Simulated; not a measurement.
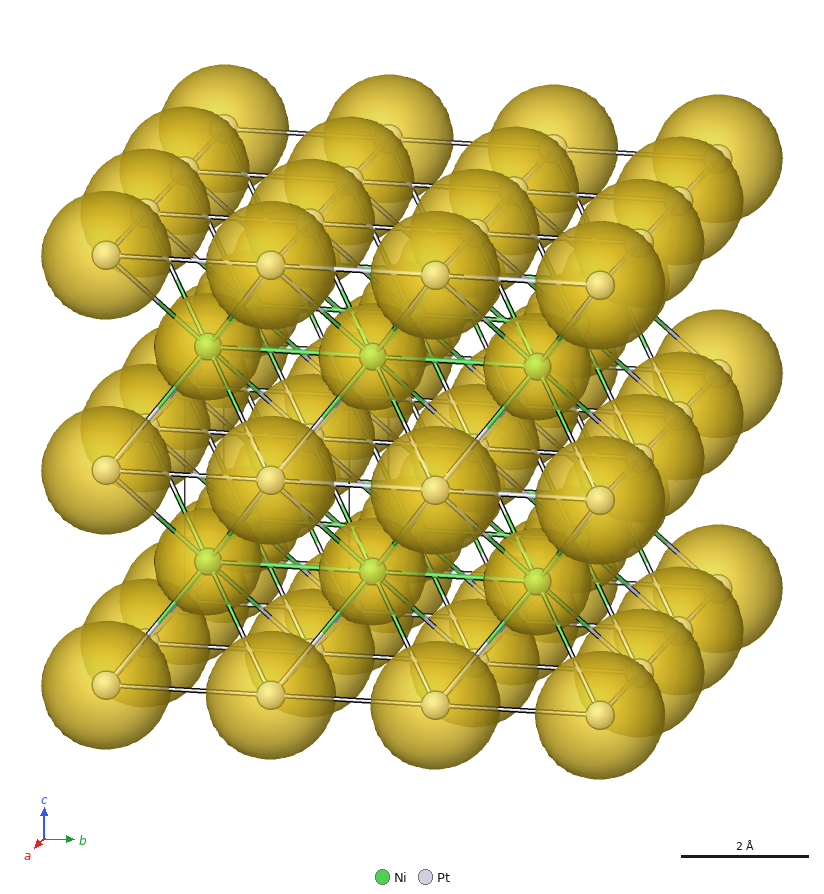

*NiPt. Isosurface of the valence charge density (pseudo) at 0.8 e/Å³ (yellow), seen slightly off an axis. Sticks mark near contacts.*

Space group P4/mmm; a cell that goes back to a database of computed crystals (as listed there, or changed since), not necessarily the ambient phase; computed without spin polarisation.

Computed with DFT LDA, scalar-relativistic, plane waves, PAW.

Core electrons are frozen (PAW), and the valence fields are smoothed inside the atomic spheres.

### How is the density connected at this value?

At this value the density breaks into separate islands; it holds about 80 % of the electrons treated as valence (semicore included). It bridges none of the near contacts. It is pinched off along the shortest Ni–Pt (2.57 Å), Ni–Ni (2.66 Å) and Pt–Pt (2.66 Å) contacts. On the grid the lowest density along these lines, outside the cores, is 0.38 e/Å³ (Ni–Pt, 2.57 Å), 0.26 e/Å³ (Ni–Ni, 2.66 Å) and 0.47 e/Å³ (Pt–Pt, 2.66 Å).

### Metal or insulator at this level of theory?

It is metallic or semimetallic at this level of theory: no gap opens.

Run time: the LDA cell relaxation behind this (2 atoms in its input) took 35 s (wall time) on 4 threads of Arm Neoverse N1, with a peak memory of 0.5 GiB. Command: `dft run input.yaml --threads 4 --pin off --max-ram 8192MiB --backend cpu --events-out ev --progress --plain --runs-dir out`. The host was shared, and the program was a development build.
